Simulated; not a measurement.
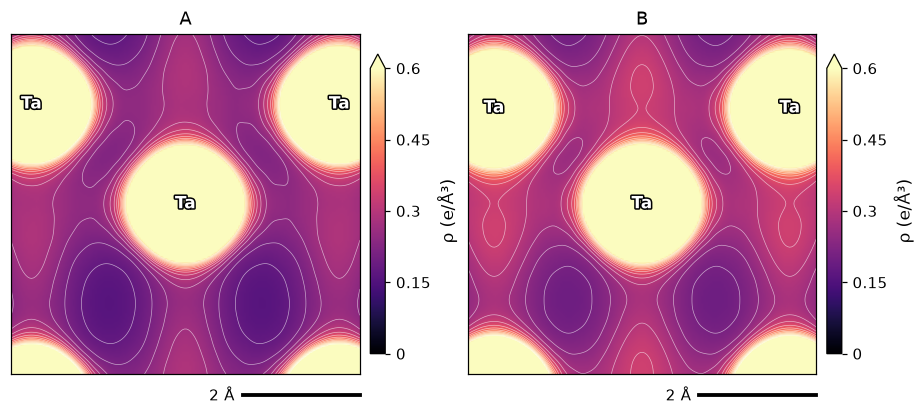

Ta. The valence electron density of two cells that differ in size, on the (110) plane of each (indices in the axes of the calculation cell), at one length scale and on one colour scale; one has 17.7 and the other 19.9 Å³ an atom.

Computed with Kohn-Sham DFT of a periodic cell, PBE0, built-in PAW.

The larger cell:

```
Ta
1.0
     2.95726    0.00000    0.00000
    -1.47863    2.56106    0.00000
     0.00000    0.00000    5.26760
Ta
2
Cartesian
  0.0000 1.7074 1.3169
  1.4786 0.8537 3.9507
```

The smaller cell: a = 2.841 Å, b = 2.841 Å, c = 5.061 Å, α = 90.00°, β = 90.00°, γ = 120.00°.

Question: Which panel shows the smaller cell, and what does the compression change?

Answer: Panel B is the smaller cell, by 11 % in volume. From the larger cell to the smaller, one Ta–Ta contact goes from 3.14 to 3.02 Å, and the density at its midpoint from 0.22 to 0.26 e/Å³; the pressure goes from −12 to 9 GPa.

Time and hardware: of two timed runs behind this (PBE0 single point; inputs of 2 atoms), the shorter needed 35 s of wall time and the longer 72 s, on 2 threads of Intel Xeon at 2.5 GHz (Skylake/Cascade Lake). The hosts were shared with other jobs. The program was a development build.
